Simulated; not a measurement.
# WO₃: geometry relaxation (part 1 of 2)

WO₃ (8 atoms in the cell), computed with DFT PBE, scalar-relativistic, plane waves, PAW, no spin polarisation.

The structure derives from an entry of the Crystallography Open Database. Figures and captions count atoms from 1; the log counts them from 0 in places.

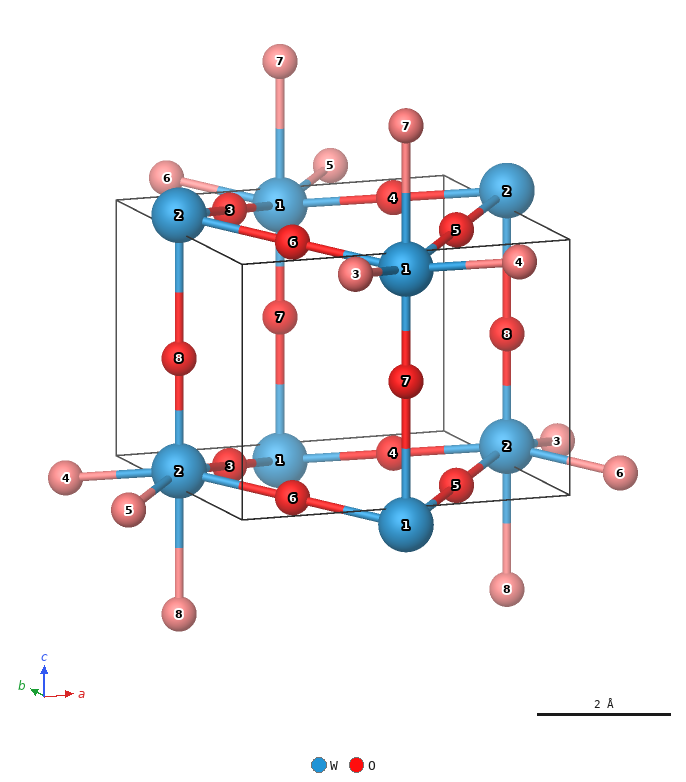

*The structure as given in the input (ball-and-stick view of the cell of the calculation, seen slightly off an axis; neighbours outside the cell are drawn fainter; atoms are numbered from 1 in the order of the input). An atom can appear more than once, as a periodic image.*

Near neighbours in the periodic cell (some may lie outside the picture): W has 6 O at 1.73 to 2.21 Å; O has 2 W at 1.73 to 2.21 Å.

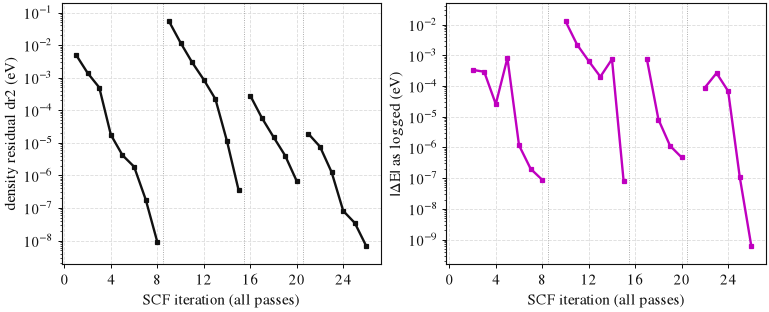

*Convergence of the self-consistent field: density residual dr2 and size of the energy change against the SCF iteration. The dotted lines part the SCF passes of the relaxation: geometry steps, rejected trials and re-solves on a re-selected basis.*

The passes take 8, 7, 5 and 6 iterations.

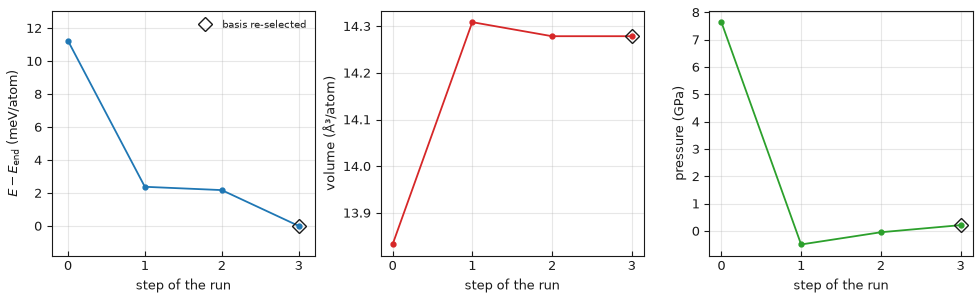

*Progress of the relaxation, step by step (the first geometry is step 0 here and step 1 in the log).*

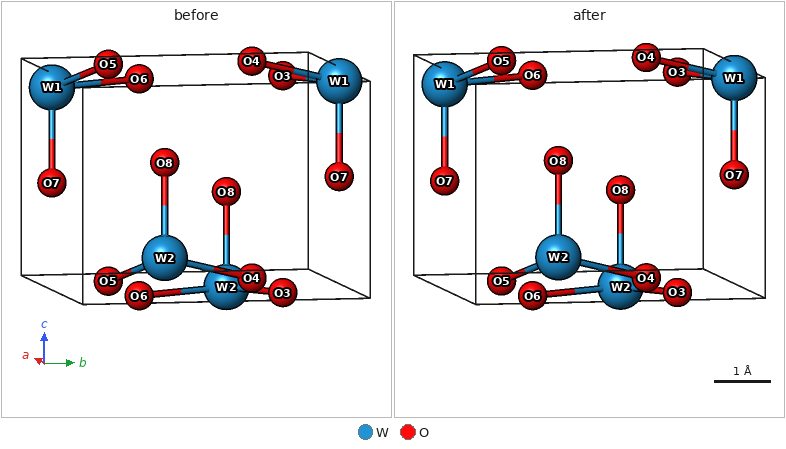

*Before (left) and after (right) the relaxation, at one scale (ball-and-stick view of the cell of the calculation, seen at an oblique angle).*

Over 2 geometry steps the energy falls by 9.1 meV per atom. Largest force component: 1.1 eV/Å at the start, 0.026 eV/Å at the end. Pressure: 7.64 GPa at the start and 0.21 GPa at the end. No atom moves by more than 0.005 Å relative to the cell. Cell: a = b 5.303 → 5.346 Å (+0.8 %), c 3.935 → 3.997 Å (+1.6 %). Volume +3.2 %. Distances before and after: W1–O7 2.205 → 2.243 Å, W1–O3 1.893 → 1.909 Å. The space group stays P4/nmm (No. 129). A last SCF at the same geometry on a re-selected plane-wave basis shifts the energy by −2.2 meV per atom. (Atoms are counted from 1 in the order of the input.)

These pictures come from the run below.

**Input**
```yaml
crystal:
  lattice:
    - [5.3031, 0.0, 0.0]
    - [0.0, 5.3031, 0.0]
    - [0.0, 0.0, 3.9348]
  atoms:
    - { symbol: W, position: [0.5, 0.0, 0.9336] }
    - { symbol: W, position: [0.0, 0.5, 0.0664] }
    - { symbol: O, position: [0.25, 0.75, 0.0] }
    - { symbol: O, position: [0.75, 0.75, 0.0] }
    - { symbol: O, position: [0.75, 0.25, 0.0] }
    - { symbol: O, position: [0.25, 0.25, 0.0] }
    - { symbol: O, position: [0.5, 0.0, 0.494] }
    - { symbol: O, position: [0.0, 0.5, 0.506] }
basis:
  ecutwfc: 420
kpoints:
  mp_grid: { grid: [4, 4, 6] }
hamiltonian:
  xc: pbe
scf:
  occupations: { method: gaussian, width: 0.1 }
output:
  forces: true
  stress: true
  eigenvalues: true
relax:
  adjacent_minimum: "off"
  f_tol: 0.05
  max_steps: 80
  cell: { stress_tol: 0.5 }
```

Run as:
```bash
dft run input.yaml --threads 2 --pin off --max-ram 5120MiB --backend cpu --events-out ev --progress --plain --runs-dir out
```

**Log**
```
Engine: dft, x86_64-unknown-linux-gnu
Pseudopotentials: kind: paw
Pseudopotential: W, paw, valence charge 14, recommended cutoff 420 eV (normal), W.paw
Pseudopotential: O, paw, valence charge 6, recommended cutoff 420 eV (normal), O.paw
Functional definition: PBE
  parameter kappa = 0.804
  parameter beta = 0.06672455060314922
  exchange = pbe_x(kappa = kappa, mu = beta*pi^2/3)
  correlation = pbe_c(beta = beta)
Crystal: 8 atoms, lattice volume = 110.658 Å³
Basis set: ecut = 420 eV, 2141 PW (Γ), exchange–correlation on 72×72×54 points (8 copies of the dense FFT grid, shifted against one another)
Bands: 40, of which v1, the nominal top of the filled ones, is band 32 counted from 1 (31 counted from 0)
Symmetry: 16 space group operations
Space group: P4/nmm (ITA 129), of the structure as read, at distance tolerance 4.8e-5 Å
k-points: 24 of 96
Non-local potential: W, projectors of the file, l = 0: 3, l = 1: 2, l = 2: 2, l = 3: 1
Non-local potential: O, projectors of the file, l = 0: 2, l = 1: 2, l = 2: 1
PAW form: soft (Blöchl's): semilocal exchange-correlation on the pseudo side does not see the compensation charge
PAW one-centre angular grid: W, 590 points (default); XC on 64 Gauss nodes
PAW one-centre angular grid: O, 110 points (default); XC on 64 Gauss nodes
Initial density: superposition of atomic densities (neutral atoms: chi_scale 0, normalization atom), corrected by the library's trained network
Initial wavefunctions: pseudopotential atomic-orbital guess
Functional: x = pbe(κ = 0.804, μ = 0.2195149727645171), c = pbe(β = 0.06672455060314922)
SCF iter   1: F=—  HF=-24176.680679 eV  |F-HF|=—  |Δ(HF+E_count)|=         —  Δρ=2.88e-3  dr2=5.04e-3  ethr=1.77e-3  ⟨swp⟩=5.7  Hψ=3835  notcnv=0  defer=2
preconditioner: auto → Resta (q_TF=auto, 2.490 Å⁻¹)  ε∞=5.5  [insulator: Δε(μ)=0.654 eV  Ē_g=11.572 eV  σ=0.100 eV  W_gap=1.00  n_scr=30 (ndim 8)  ℏωp=24.5 eV  f_vac=0.199  D(μ)=0.00/eV (n_scr^D=0)  ε∞_Penn≈5.5]
SCF iter   2: F=—  HF=-24176.681015 eV  |F-HF|=—  |Δ(HF+E_count)|=   3.36e-4  Δρ=1.62e-3  dr2=1.39e-3  ethr=7.87e-6  ⟨swp⟩=2.0  Hψ=1826  notcnv=0  defer=3
SCF iter   3: F=—  HF=-24176.681307 eV  |F-HF|=—  |Δ(HF+E_count)|=   2.92e-4  Δρ=7.20e-4  dr2=4.99e-4  ethr=2.16e-6  ⟨swp⟩=2.3  Hψ=1527  notcnv=0  defer=3
SCF iter   4: F=—  HF=-24176.681333 eV  |F-HF|=—  |Δ(HF+E_count)|=   2.58e-5  Δρ=1.29e-4  dr2=1.76e-5  ethr=7.79e-7  ⟨swp⟩=2.2  Hψ=1413  notcnv=0  defer=3
SCF iter   5: F=—  HF=-24176.680514 eV  |F-HF|=—  |Δ(HF+E_count)|=   8.18e-4  Δρ=5.70e-5  dr2=4.17e-6  ethr=2.74e-8  ⟨swp⟩=2.0  Hψ=1552  notcnv=0  defer=3
SCF iter   6: F=—  HF=-24176.680516 eV  |F-HF|=—  |Δ(HF+E_count)|=   1.17e-6  Δρ=4.74e-5  dr2=1.85e-6  ethr=6.52e-9  ⟨swp⟩=2.0  Hψ=1484  notcnv=0  defer=3
SCF iter   7: F=—  HF=-24176.680515 eV  |F-HF|=—  |Δ(HF+E_count)|=   2.01e-7  Δρ=1.06e-5  dr2=1.81e-7  ethr=2.89e-9  ⟨swp⟩=2.0  Hψ=1459  notcnv=0  defer=3
SCF iter   8: F=-24176.680516 eV  HF=-24176.680516 eV  |F-HF|=3.98e-9  |Δ(HF+E_count)|=   8.75e-8  Δρ=2.44e-6  dr2=8.99e-9  ethr=1.56e-10  ⟨swp⟩=8.9  Hψ=3489  notcnv=0
SCF 1 converged in 8 iterations: F = -24176.680516 eV  dr2 = 8.99e-9
  greatest PAW one-centre occupation: 1.000 electrons in one spin orbital (limit 2), on the W atom at site 1 (counted from 0), in its partial waves of l = 0
relax step   1: F+E_penalty+E_count = -24176.68051553 eV  Δ(F+E_penalty+E_count) = +0.000e0 eV  max|allowed force component| = 1.058e0 eV/Å  Δτ_max = 0.0000 Å  P = +7.640 GPa  Ω = 110.658 Å³  (8 SCF iters, dr2 threshold 1.00e-7 eV, accepted)
Crystal: 8 atoms, lattice volume = 114.469 Å³
Basis set: ecut = 420 eV, 2189 PW (Γ), exchange–correlation on 72×72×54 points (8 copies of the dense FFT grid, shifted against one another)
Initial density: handed on by an earlier stage of this run
Initial wavefunctions: those handed on with the density
iter 1 solved again at ethr=8.12e-5 eV; its pass at ethr=3.10e-3 eV (dr2=5.20e-2 eV) is discarded
SCF iter   1: F=—  HF=-24176.768147 eV  |F-HF|=—  |Δ(HF+E_count)|=         —  Δρ=7.70e-3  dr2=5.40e-2  ethr=8.12e-5  ⟨swp⟩=1.2  Hψ=4697  notcnv=0
preconditioner: auto → Resta (q_TF=auto, 2.476 Å⁻¹)  ε∞=5.6  [insulator: Δε(μ)=0.549 eV  Ē_g=11.232 eV  σ=0.100 eV  W_gap=1.00  n_scr=30 (ndim 8)  ℏωp=24.0 eV  f_vac=0.215  D(μ)=0.00/eV (n_scr^D=0)  ε∞_Penn≈5.6]
SCF iter   2: F=—  HF=-24176.755223 eV  |F-HF|=—  |Δ(HF+E_count)|=   1.29e-2  Δρ=2.86e-3  dr2=1.18e-2  ethr=8.12e-5  ⟨swp⟩=2.0  Hψ=1628  notcnv=0
SCF iter   3: F=—  HF=-24176.753008 eV  |F-HF|=—  |Δ(HF+E_count)|=   2.22e-3  Δρ=1.42e-3  dr2=2.93e-3  ethr=1.85e-5  ⟨swp⟩=2.0  Hψ=1033  notcnv=0
SCF iter   4: F=—  HF=-24176.752358 eV  |F-HF|=—  |Δ(HF+E_count)|=   6.50e-4  Δρ=6.90e-4  dr2=8.64e-4  ethr=4.58e-6  ⟨swp⟩=2.5  Hψ=1413  notcnv=0
SCF iter   5: F=—  HF=-24176.752157 eV  |F-HF|=—  |Δ(HF+E_count)|=   2.01e-4  Δρ=4.17e-4  dr2=2.20e-4  ethr=1.35e-6  ⟨swp⟩=2.1  Hψ=1416  notcnv=0
SCF iter   6: F=—  HF=-24176.751408 eV  |F-HF|=—  |Δ(HF+E_count)|=   7.49e-4  Δρ=8.31e-5  dr2=1.11e-5  ethr=3.43e-7  ⟨swp⟩=2.1  Hψ=1450  notcnv=0
SCF iter   7: F=-24176.751408 eV  HF=-24176.751408 eV  |F-HF|=2.44e-7  |Δ(HF+E_count)|=   8.18e-8  Δρ=1.72e-5  dr2=3.46e-7  ethr=1.25e-9  ⟨swp⟩=5.0  Hψ=4376  notcnv=0
SCF 2 converged in 7 iterations: F = -24176.751408 eV  dr2 = 3.46e-7
relax step   2: F+E_penalty+E_count = -24176.75140840 eV  Δ(F+E_penalty+E_count) = -7.089e-2 eV  max|allowed force component| = 2.291e-2 eV/Å  Δτ_max = 0.0020 Å  P = -0.495 GPa  Ω = 114.469 Å³  energy of the carried Pulay correction = -1.522e-2 eV  (7 SCF iters, dr2 threshold 8.00e-7 eV, accepted)
Crystal: 8 atoms, lattice volume = 114.228 Å³
iter 1 solved again at ethr=5.21e-7 eV; its pass at ethr=3.10e-3 eV (dr2=3.34e-4 eV) is discarded
SCF iter   1: F=—  HF=-24176.753792 eV  |F-HF|=—  |Δ(HF+E_count)|=         —  Δρ=5.96e-4  dr2=2.81e-4  ethr=5.21e-7  ⟨swp⟩=2.0  Hψ=4294  notcnv=0
preconditioner: auto → Resta (q_TF=auto, 2.477 Å⁻¹)  ε∞=5.6  [insulator: Δε(μ)=0.616 eV  Ē_g=11.277 eV  σ=0.100 eV  W_gap=1.00  n_scr=30 (ndim 8)  ℏωp=24.1 eV  f_vac=0.206  D(μ)=0.00/eV (n_scr^D=0)  ε∞_Penn≈5.6]
SCF iter   2: F=—  HF=-24176.753024 eV  |F-HF|=—  |Δ(HF+E_count)|=   7.68e-4  Δρ=2.54e-4  dr2=5.81e-5  ethr=4.39e-7  ⟨swp⟩=2.0  Hψ=1518  notcnv=0
SCF iter   3: F=—  HF=-24176.753016 eV  |F-HF|=—  |Δ(HF+E_count)|=   8.11e-6  Δρ=1.34e-4  dr2=1.51e-5  ethr=9.07e-8  ⟨swp⟩=2.1  Hψ=1080  notcnv=0
SCF iter   4: F=—  HF=-24176.753014 eV  |F-HF|=—  |Δ(HF+E_count)|=   1.13e-6  Δρ=6.38e-5  dr2=4.06e-6  ethr=2.36e-8  ⟨swp⟩=2.3  Hψ=1492  notcnv=0
SCF iter   5: F=-24176.753014 eV  HF=-24176.753014 eV  |F-HF|=2.50e-7  |Δ(HF+E_count)|=   4.71e-7  Δρ=2.03e-5  dr2=6.67e-7  ethr=1.25e-9  ⟨swp⟩=3.7  Hψ=3838  notcnv=0
SCF 3 converged in 5 iterations: F = -24176.753014 eV  dr2 = 6.67e-7
relax step   3: F+E_penalty+E_count = -24176.75301368 eV  Δ(F+E_penalty+E_count) = -1.605e-3 eV  max|allowed force component| = 2.576e-2 eV/Å  Δτ_max = 0.0022 Å  P = -0.047 GPa  Ω = 114.228 Å³  energy of the carried Pulay correction = -1.427e-2 eV  (5 SCF iters, dr2 threshold 8.00e-7 eV, accepted)
Initial wavefunctions: pseudopotential atomic-orbital guess (no wavefunctions were taken with the density)
iter 1 solved again at ethr=9.70e-8 eV; its pass at ethr=3.10e-3 eV (dr2=6.21e-5 eV) is discarded
```
